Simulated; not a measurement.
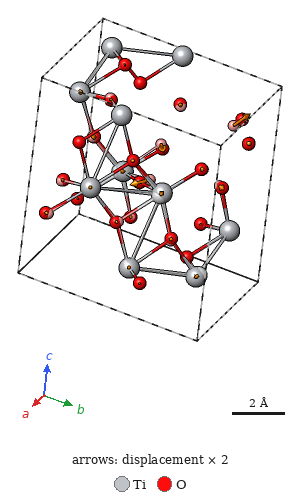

A relaxation of a defect cell of composition Ti$_{9}$O$_{20}$. The starting structure is drawn faded, the final one solid; orange arrows show the displacements, magnified 2 times.

A ball-and-stick model of the cell of the calculation (origin shifted), seen slightly off an axis.

Level of theory: DFT PBEsol, scalar-relativistic, plane waves, PAW.

Input
```yaml
crystal:
  lattice:
    - [-5.6531885842, 1.8843961947, -4.7791519191]
    - [-1.8843961947, -5.6531885842, 4.7791519191]
    - [1.8843961947, 5.6531885842, 4.7791519191]
  atoms:
    - { symbol: Ti, position: [0.0, 0.0, 0.0] }
    - { symbol: Ti, position: [0.8, 0.2, 0.6] }
    - { symbol: Ti, position: [0.6, 0.4, 0.2] }
    - { symbol: Ti, position: [0.2, 0.8, 0.4] }
    - { symbol: Ti, position: [0.7, 0.55, 0.65] }
    - { symbol: Ti, position: [0.3, 0.95, 0.85] }
    - { symbol: Ti, position: [0.1, 0.15, 0.45] }
    - { symbol: Ti, position: [0.9, 0.35, 0.05] }
    - { symbol: Ti, position: [0.5, 0.75, 0.25] }
    - { symbol: O, position: [0.7037796944, 0.7628011782, 0.8581745073], spin: 0.333 }
    - { symbol: O, position: [0.3, 0.1574304757, 0.0574304757] }
    - { symbol: O, position: [0.1115804177, 0.3526401267, 0.6647071182], spin: 0.333 }
    - { symbol: O, position: [0.9, 0.5574304757, 0.2574304757] }
    - { symbol: O, position: [0.5, 0.9574304757, 0.4574304757] }
    - { symbol: O, position: [0.6, 0.6074304757, 0.4074304757] }
    - { symbol: O, position: [0.2, 0.0074304757, 0.6074304757] }
    - { symbol: O, position: [1.0, 0.2074304757, 0.2074304757] }
    - { symbol: O, position: [0.8, 0.4074304757, 0.8074304757] }
    - { symbol: O, position: [0.410494135, 0.8128256101, 0.0101310672], spin: 0.333 }
    - { symbol: O, position: [0.7, 0.3425695243, 0.4425695243] }
    - { symbol: O, position: [0.2983539263, 0.7459079167, 0.6442560011], spin: 0.333 }
    - { symbol: O, position: [0.1, 0.9425695243, 0.2425695243] }
    - { symbol: O, position: [0.9, 0.1425695243, 0.8425695243] }
    - { symbol: O, position: [0.5052966684, 0.5460309854, 0.0457592899], spin: 0.333 }
    - { symbol: O, position: [0.3989695258, 0.3993821832, 0.5857730243], spin: 0.333 }
    - { symbol: O, position: [1.0, 0.7925695243, 0.7925695243] }
    - { symbol: O, position: [0.8, 0.9925695243, 0.3925695243] }
    - { symbol: O, position: [0.6, 0.1925695243, 0.9925695243] }
    - { symbol: O, position: [0.2, 0.5925695243, 0.1925695243] }
  host:
    lattice:
      - [-1.8843961947, 1.8843961947, 4.7791519191]
      - [1.8843961947, -1.8843961947, 4.7791519191]
      - [1.8843961947, 1.8843961947, -4.7791519191]
    atoms:
      - { symbol: Ti, position: [0.0, 0.0, 0.0] }
      - { symbol: Ti, position: [0.75, 0.25, 0.5] }
      - { symbol: O, position: [0.9574304757, 0.4574304757, 0.5] }
      - { symbol: O, position: [0.2074304757, 0.2074304757, 0.0] }
      - { symbol: O, position: [0.5425695243, 0.0425695243, 0.5] }
      - { symbol: O, position: [0.7925695243, 0.7925695243, 0.0] }
basis:
  ecutwfc: 420
  xc_grid: 2
kpoints:
  mp_grid: { grid: [2, 2, 2], shift: [0.5, 0.5, 0.5] }
hamiltonian:
  xc: pbesol
scf:
  occupations: { method: gaussian, width: 0.02 }
  lower_state_search: "off"
output:
  forces: true
  stress: false
  eigenvalues: true
  populations: true
  charged_corrections:
    defect_position: [0.4, 0.6, 0.8]
    epsilon: [[61.3778, 0.0, 0.0], [0.0, 61.3778, 0.0], [0.0, 0.0, 29.3022]]
  write_density: true
  write_potential: true
  elf: true
  volumetric_format: npy
magnetization:
  spin_polarized: true
relax:
  adjacent_minimum: "off"
  f_tol: 0.03
  max_steps: 40
```

Launched with:
```bash
dft run input.yaml --threads 8 --pin off --max-ram 16384MiB --backend cpu --events-out ev --progress --plain --runs-dir out
```

Question: What happened in the run?

Answer: After 13 accepted moves (15 points after the start) the energy has fallen by 1.023 eV per cell of the calculation. The largest force component goes from 1.4 to 0.013 eV/Å. The line search rejected the trial steps at points 12, 14 of the run, counted from 0. The largest moves, 0.44 Å, are those of O19 and O25. O25 goes roughly along [0 −2 −1]. Largest moves by element: O 0.44 Å, Ti 0.12 Å. The lattice vectors keep their values. Among the contacts that change: Ti9–O14 1.983 → 2.177 Å, Ti5–O20 1.983 → 2.171 Å, Ti5–O10 1.994 → 1.819 Å, Ti9–O24 1.976 → 1.821 Å. Among the angles between lasting bonds that change: Ti5–O25–Ti7 154.9° → 172.2°, Ti1–O26–Ti5 102.2° → 93.2°, Ti4–O16–Ti6 102.2° → 94.3°. Cost: 3.1 min on 8 threads of Arm Neoverse V2, with other jobs on the host, peak memory 1.8 GiB.

Limits of the set-up: the k-point mesh may be coarse for a cell with partly filled bands; the periodic images lie only 7.6 Å apart, so the values are limited by the cell's size.
